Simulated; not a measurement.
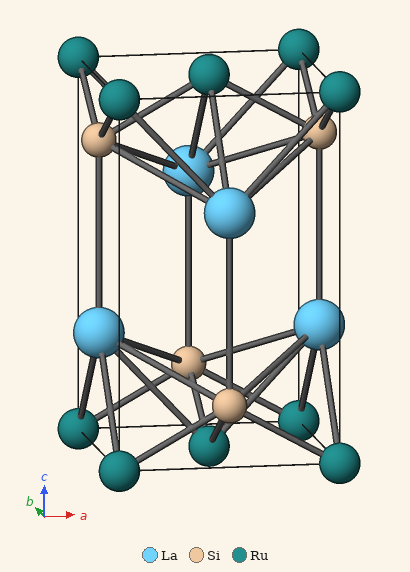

We look at a ball-and-stick model of the crystal slightly off an axis. Lines trace the edges of the conventional unit cell.

LaSiRu, PbFCl type, space group P4/nmm (No. 129), a = 4.253 Å, b = 4.253 Å, c = 7.181 Å, α = 90.00°, β = 90.00°, γ = 90.00°. The cell started as a structure as deposited in the Crystallography Open Database. Earlier steps of the study may have refined or changed the cell and positions. A calculation with the program used it as input.

This one geometry was computed with an electronic-structure code (DFT, plane waves, PAW) at four levels of theory: LDA, PBEsol, r2SCAN and PBE with spin-orbit coupling.

Question: Which level gives the highest pressure at this volume, and what does that say about its equilibrium volume?

Answer: Highest: PBE with spin-orbit coupling (0.0 GPa), which points to the largest equilibrium volume. Lowest, with the smallest volume: LDA (-6.5 GPa). Levels within 0.5 GPa of each other can't be told apart.

Question: How does the band gap change with the level of theory?

Answer: All levels give a metal.

Question: Collect the results in a table.

Answer:
| level | cutoff (eV) | k-mesh of the run's cell | gap (eV) | pressure (GPa) |
| --- | --- | --- | --- | --- |
| LDA | 420 | 8×8×4 | metal | -6.5 |
| PBEsol | 420 | 8×8×4 | metal | -4.0 |
| r2SCAN | 500 | 8×8×4 | metal | -1.2 |
| PBE with spin-orbit coupling | 420 | 8×8×4 | metal | 0.0 |

Gaps are taken on the k-mesh, the band path or extra points of each run.

Wall time of the runs with 6 atoms in the input: PBEsol single point, 5.2 s; LDA single point, 5.5 s; r2SCAN single point, 13 s; PBE single point with spin-orbit coupling, 73 s. They ran on 4 threads of Arm Neoverse V1. Launch command: `dft run input.yaml --threads 4 --pin off --max-ram 8192MiB --backend cpu --events-out ev --progress --plain --runs-dir out`. This isn't a like-for-like benchmark. The hosts were shared, so the times are rough. The program was a development build.
